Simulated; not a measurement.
Single-point calculation, with input and output: TaInS2

System: TaInS2 (P-6m2, 4 atoms in the cell).
Method: DFT PBEsol, scalar-relativistic, plane waves, PAW, no spin polarisation.

The structure derives from a Materials Project entry. It belongs to a series of runs on one base structure; here: a random strain and shift of atoms, as far as a chosen symmetry allows. Figures and captions count atoms from 1; the log counts them from 0 in places.

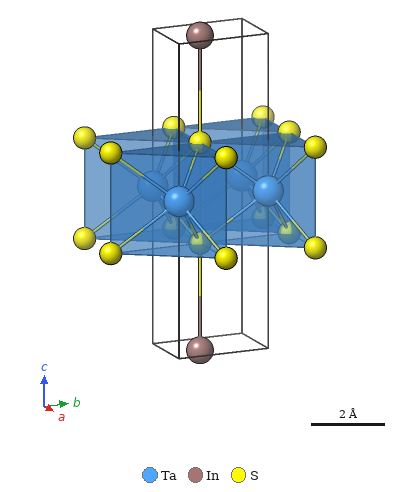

The input geometry (polyhedral view of the cell of the calculation, seen slightly off an axis; polyhedra are completed across the faces of the cell).

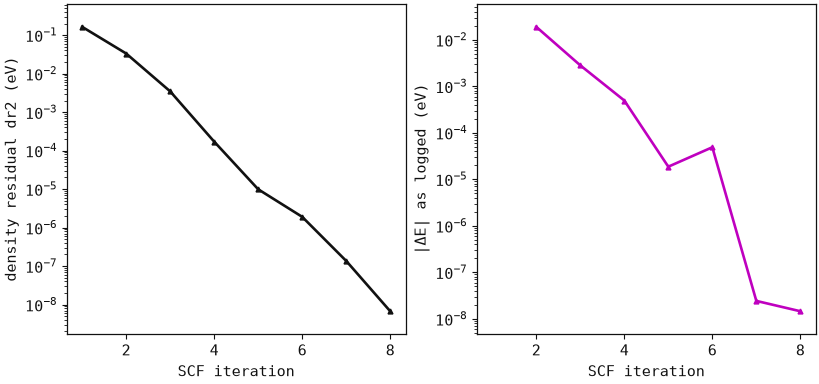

Convergence of the self-consistent field: density residual dr2 and size of the energy change against the SCF iteration. The residual falls at every step.

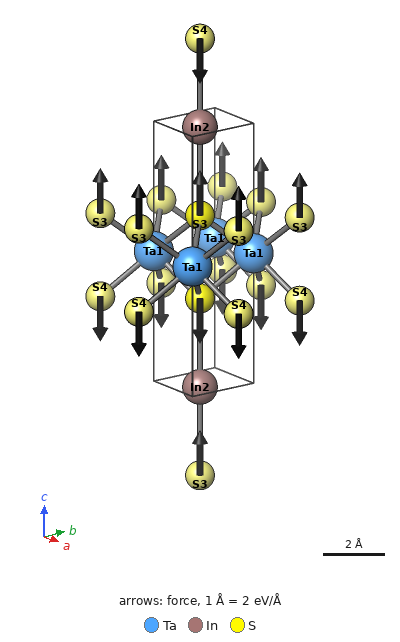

Forces on the atoms as black arrows (ball-and-stick view of the cell of the calculation, seen slightly off an axis; neighbours outside the cell are drawn fainter; atoms are numbered from 1 in the order of the input). The largest act on S3, S4 (3.04 eV/Å). The geometry is not a stationary point of this energy.

These pictures come from the run below.

**Input file**
```yaml
crystal:
  lattice:
    - [3.3169444094, 0.0, 0.0]
    - [-1.6584722046, 2.8725581215, 0.0]
    - [0.0, 0.0, 8.7011290237]
  atoms:
    - { symbol: Ta, position: [0.0, 0.0, 0.5] }
    - { symbol: In, position: [0.66666667, 0.33333333, 0.0] }
    - { symbol: S, position: [0.66666667, 0.33333333, 0.6598764681] }
    - { symbol: S, position: [0.66666667, 0.33333333, 0.3401235319] }
basis:
  ecutwfc: 420
kpoints:
  mp_grid: { grid: [15, 15, 6] }
hamiltonian:
  xc: pbesol
scf:
  occupations: { method: gaussian, width: 0.1 }
output:
  forces: true
  stress: true
  eigenvalues: true
  populations: true
```

**What the program printed**
```
Engine: dft, x86_64-unknown-linux-gnu
Pseudopotentials: kind: paw
Pseudopotential: Ta, paw, valence charge 13, recommended cutoff 420 eV (normal), Ta.paw
Pseudopotential: In, paw, valence charge 13, recommended cutoff 420 eV (normal), In.paw
Pseudopotential: S, paw, valence charge 6, recommended cutoff 420 eV (normal), S.paw
Functional definition: PBEsol
  exchange = pbesol_x
  correlation = pbesol_c
Crystal: 4 atoms, lattice volume = 82.905 Å³
Basis set: ecut = 420 eV, 1685 PW (Γ), exchange–correlation on 48×48×120 points (8 copies of the dense FFT grid, shifted against one another)
Bands: 23, of which v1, the nominal top of the filled ones, is band 19 counted from 1 (18 counted from 0)
Symmetry: 12 space group operations
Space group: P-6m2 (ITA 187), of the structure as read, at distance tolerance 4.4e-5 Å
k-points: 108 of 1350 (time reversal used)
Non-local potential: Ta, projectors of the file, l = 0: 3, l = 1: 2, l = 2: 2, l = 3: 1
Non-local potential: In, projectors of the file, l = 0: 2, l = 1: 2, l = 2: 2, l = 3: 2
Non-local potential: S, projectors of the file, l = 0: 2, l = 1: 2, l = 2: 2
PAW form: soft (Blöchl's): semilocal exchange-correlation on the pseudo side does not see the compensation charge
PAW frozen core: Ta, regenerated for the run's functional, and the local potential with it (the file was generated under x = pbe(κ = 0.804, μ = 0.2195149727645171), c = pbe(β = 0.06672455060314922))
PAW frozen core: In, regenerated for the run's functional, and the local potential with it (the file was generated under x = pbe(κ = 0.804, μ = 0.2195149727645171), c = pbe(β = 0.06672455060314922))
PAW frozen core: S, regenerated for the run's functional, and the local potential with it (the file was generated under x = pbe(κ = 0.804, μ = 0.2195149727645171), c = pbe(β = 0.06672455060314922))
PAW one-centre angular grid: Ta, 590 points (default); XC on 64 Gauss nodes
PAW one-centre angular grid: In, 590 points (default); XC on 64 Gauss nodes
PAW one-centre angular grid: S, 110 points (default); XC on 64 Gauss nodes
Initial density: superposition of atomic densities (neutral atoms: chi_scale 0, normalization atom), corrected by the library's trained network
Initial wavefunctions: pseudopotential atomic-orbital guess
Functional: x = pbesol(κ = 0.804, μ = 0.12345679012345678), c = pbesol(β = 0.046)
SCF iter   1: F=—  HF=-17105.042058 eV  |F-HF|=—  |Δ(HF+E_count)|=         —  Δρ=7.37e-3  dr2=1.64e-1  ethr=1.77e-3  ⟨swp⟩=5.4  Hψ=12130  notcnv=0
preconditioner: auto → Kerker (q_TF=auto, 2.396 Å⁻¹)  [metal: Δε(μ)=0.031 eV  Ē_g=11.188 eV  σ=0.100 eV  W_gap=0.17  n_scr=24 (ndim 8)  ℏωp=22.3 eV  f_vac=0.001  D(μ)=0.92/eV (n_scr^D=2)]
SCF iter   2: F=—  HF=-17105.023109 eV  |F-HF|=—  |Δ(HF+E_count)|=   1.89e-2  Δρ=3.12e-3  dr2=3.33e-2  ethr=4.33e-4  ⟨swp⟩=1.3  Hψ=3394  notcnv=0  defer=3
SCF iter   3: F=—  HF=-17105.020298 eV  |F-HF|=—  |Δ(HF+E_count)|=   2.81e-3  Δρ=1.04e-3  dr2=3.46e-3  ethr=8.76e-5  ⟨swp⟩=1.0  Hψ=2482  notcnv=0  defer=3
SCF iter   4: F=—  HF=-17105.019805 eV  |F-HF|=—  |Δ(HF+E_count)|=   4.93e-4  Δρ=2.73e-4  dr2=1.71e-4  ethr=9.11e-6  ⟨swp⟩=1.4  Hψ=2590  notcnv=0  defer=3
SCF iter   5: F=—  HF=-17105.019787 eV  |F-HF|=—  |Δ(HF+E_count)|=   1.86e-5  Δρ=9.43e-5  dr2=9.88e-6  ethr=4.51e-7  ⟨swp⟩=2.0  Hψ=3304  notcnv=0  defer=3
SCF iter   6: F=—  HF=-17105.019738 eV  |F-HF|=—  |Δ(HF+E_count)|=   4.87e-5  Δρ=3.22e-5  dr2=1.90e-6  ethr=2.60e-8  ⟨swp⟩=2.2  Hψ=4223  notcnv=0  defer=4
SCF iter   7: F=—  HF=-17105.019738 eV  |F-HF|=—  |Δ(HF+E_count)|=   2.42e-8  Δρ=8.57e-6  dr2=1.36e-7  ethr=5.00e-9  ⟨swp⟩=2.0  Hψ=3362  notcnv=0  defer=4
SCF iter   8: F=-17105.019738 eV  HF=-17105.019738 eV  |F-HF|=1.07e-9  |Δ(HF+E_count)|=   1.45e-8  Δρ=2.24e-6  dr2=6.70e-9  ethr=2.63e-10  ⟨swp⟩=4.7  Hψ=9078  notcnv=0
the search or the solves at the SCF's close seem to have found levels that the self-consistency loop had missed (the run counts 1). By its estimate they hold under 1e-12 electrons; where the run keeps them, the occupations were computed again with them
SCF 1 converged in 8 iterations: F = -17105.019738 eV  dr2 = 6.70e-9
  greatest PAW one-centre occupation: 1.000 electrons in one spin orbital (limit 2), on the Ta atom at site 0 (counted from 0), in its partial waves of l = 0
SCF converged after 8 iterations
Free energy (F): -17105.019738 eV
Harris-Foulkes:  -17105.019738 eV  (|F-HF|=1.07e-9)
Internal energy: -17105.013237 eV  (E = F + TS)
E sigma→0 (E₀):  -17105.016488 eV
Entropy (-TS):   -0.006501 eV (-1.625 meV/atom)
Fermi energy:    10.266654 eV
--- Per-component energies (eV) ---
  E_band       = -206.918920
  E_kinetic    = 831.245107
  E_local      = -2589.459442  (includes V_loc(G=0)·N_el)
  E_nonlocal   = 443.229689
  E_hartree    = 1008.617812
  E_xc         = -626.900624
  E_vxc        = -483.667305  (∫ρ·V_xc dr)
  E_paw        = -13523.664010  (= ΣΔE_a)
  E_vpaw       = -425.503954  (= ΣTr[D̂ρ^β])
  E_aug_tail   = 0.000168  (compensation charges beyond the density's cutoff)
  E_ewald      = -2648.655386
  E_core_change = 0.573448  (= ΣΔE_core)
  E_smearing   = -0.006501  (= −TS)
  E_closure    = -0.000000  (closes the sum)
  Σ components = -17105.019738   (vs F -17105.019738, Δ=0.00e0)
--- Forces (eV/Å), atoms counted from 1 ---
  atom   1  Ta    -0.00000000    -0.00000000     0.00000000
  atom   2  In    -0.00000000    -0.00000000     0.00000000
  atom   3  S     -0.00000000    -0.00000000     3.03523348
  atom   4  S     -0.00000000    -0.00000000    -3.03523348
  max |Σ_I F_I| component: 2.96e-16 eV/Å
--- Stress (GPa, compression-positive) ---
        5.389608       0.000000       0.000000
        0.000000       5.389608       0.000000
        0.000000       0.000000      12.533070
  P = ⅓ Tr σ = 7.7708 GPa (77.708 kbar)
--- Band table (eV; the first three rows and the last of 108) ---
  k-point 0: bands = ["-57.3432", "-24.0330", "-23.8796", "-23.8796", "-5.0791", "-4.1779", "-4.1439", "-4.1439", "-3.9553", "-3.9553", "-2.8172", "2.1622", "4.8060", "6.5061", "6.5061", "7.1241", "7.9709", "7.9709", "11.7861", "13.2220", "13.2220", "13.3119", "13.7815"]
  k-point 1: bands = ["-57.3432", "-24.0330", "-23.8795", "-23.8795", "-5.0686", "-4.1976", "-4.1439", "-4.1439", "-3.9553", "-3.9553", "-2.8125", "2.2759", "4.4594", "6.5066", "6.5066", "7.5517", "7.9699", "7.9699", "11.4515", "13.2184", "13.2184", "13.3012", "13.7901"]
  k-point 2: bands = ["-57.3432", "-24.0330", "-23.8795", "-23.8795", "-5.0464", "-4.2379", "-4.1439", "-4.1439", "-3.9553", "-3.9553", "-2.8034", "2.6008", "3.8062", "6.5075", "6.5075", "7.9678", "7.9678", "8.4352", "10.6565", "13.2116", "13.2116", "13.2877", "13.8070"]
  k-point 107: bands = ["-57.3246", "-24.1762", "-24.1044", "-23.9467", "-4.0752", "-4.0751", "-4.0364", "-4.0257", "-4.0255", "-2.9537", "-2.3588", "4.2755", "4.6551", "5.3787", "5.4944", "6.8328", "6.8655", "10.2145", "10.3354", "10.5308", "10.6291", "11.8222", "14.1897"]
--- Löwdin populations: 4 sites ---
  site symbol       q [e]
     0     Ta     12.6856
     1     In     12.9203
     2      S      6.0792
     3      S      6.0792
  spilling = 0.006202 (of n_electrons = 38.000000)
```

**Key numbers**

```json
{"quantity": "outcome", "value": "converged"}
{"quantity": "space group (tolerance 0.01 Å)", "value": "P-6m2 (187)"}
{"quantity": "electrons treated", "value": "38"}
{"quantity": "free energy", "value": "−17105.0197 eV"}
{"quantity": "Fermi energy", "value": "10.267 eV"}
{"quantity": "gap on the k-point mesh", "value": "none (metallic)"}
{"quantity": "pressure", "value": "7.77 GPa"}
{"quantity": "largest force (length of the vector)", "value": "3.035 eV/Å"}
{"quantity": "hardware", "value": "1 thread of an x86-64 CPU, shared host"}
{"quantity": "wall time", "value": "18 s"}
{"quantity": "peak memory", "value": "0.58 GiB"}
```

**Remarks**

Spin–orbit coupling is left out, which matters for Ta.
